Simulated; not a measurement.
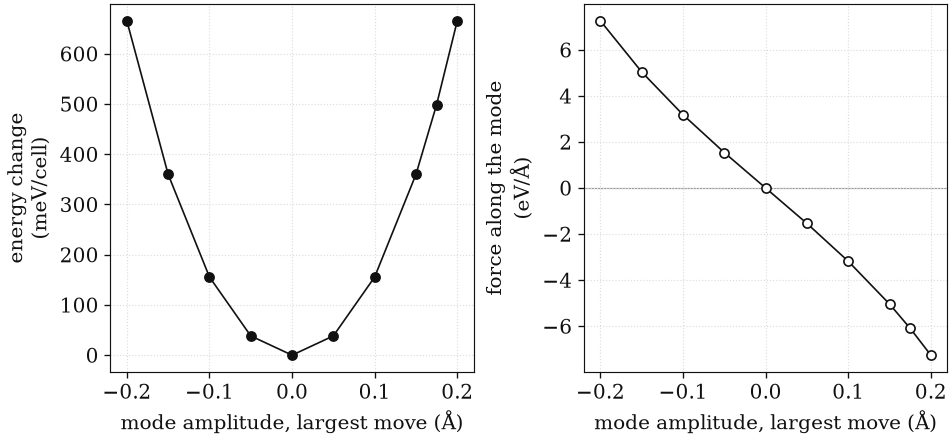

The figure shows the energy change and force along the mode against mode amplitude for CdTe, space group F-43m (No. 216).

The given structure:
```xyz
4
Lattice="0.0000 -3.3087 -3.3087 -3.3087 0.0000 -3.3087 3.3087 3.3087 -6.6174" Properties=species:S:1:pos:R:3 pbc="T T T"
Cd    0.0000    0.0000   -6.6174
Cd    0.0000    0.0000    0.0000
Te    1.6543    1.6543   -8.2717
Te   -1.6543   -1.6543   -8.2717
```

Displacement pattern for amplitude 1 (x, y, z for each atom, in the order of the cell):
| atom | x | y | z |
| --- | --- | --- | --- |
| Cd1 | 0.40 | 0.40 | 0.80 |
| Cd2 | −0.40 | −0.40 | −0.80 |
| Te3 | 0.41 | 0.41 | 0.82 |
| Te4 | −0.41 | −0.41 | −0.82 |

How it was computed, with an electronic-structure code: a normal mode of the cell frozen into a crystal at growing amplitude, by plane-wave density functional theory with PAW datasets, free energies less that of the undisturbed cell; scalar-relativistic. Level: PBE, no spin polarisation.

| setting | value |
| --- | --- |
| wave cutoff | 420 eV |
| k mesh | 12×12×8 |
| occupations | Gaussian |
| smearing width | 0.05 eV |
| k shift | (0, 0, 0) (mesh steps) |
| start | relaxed |

The points at mode amplitude −0.15, −0.05, 0.1 and 0.2 follow from computed ones by symmetry.

Is the given structure stable along this path?

Answer. Yes: the energy rises on both sides of the starting structure, which is therefore a minimum along this path.

How does the force along the mode vary with mode amplitude?

Answer. It falls from 7.3 eV/Å at mode amplitude −0.200 Å to −7.3 eV/Å at 0.200 Å, and changes sign near 0.000 Å.

What does the calculation give for the harmonic force constant k (E = k x²/2 near the start)?

Answer. 30.4 eV/Å².

Time and hardware: 6 of the runs behind this (PBE single point; inputs of 4 atoms) needed 70 s to 1.7 min of wall time each (median 80 s), on 2 threads of Intel Xeon at 2.7 GHz. Launch command: `dft run input.yaml --threads 2 --pin off --max-ram 5120MiB --backend cpu --events-out ev --progress --plain --runs-dir out`. The hosts were shared, so the times are rough. The program was a development build.
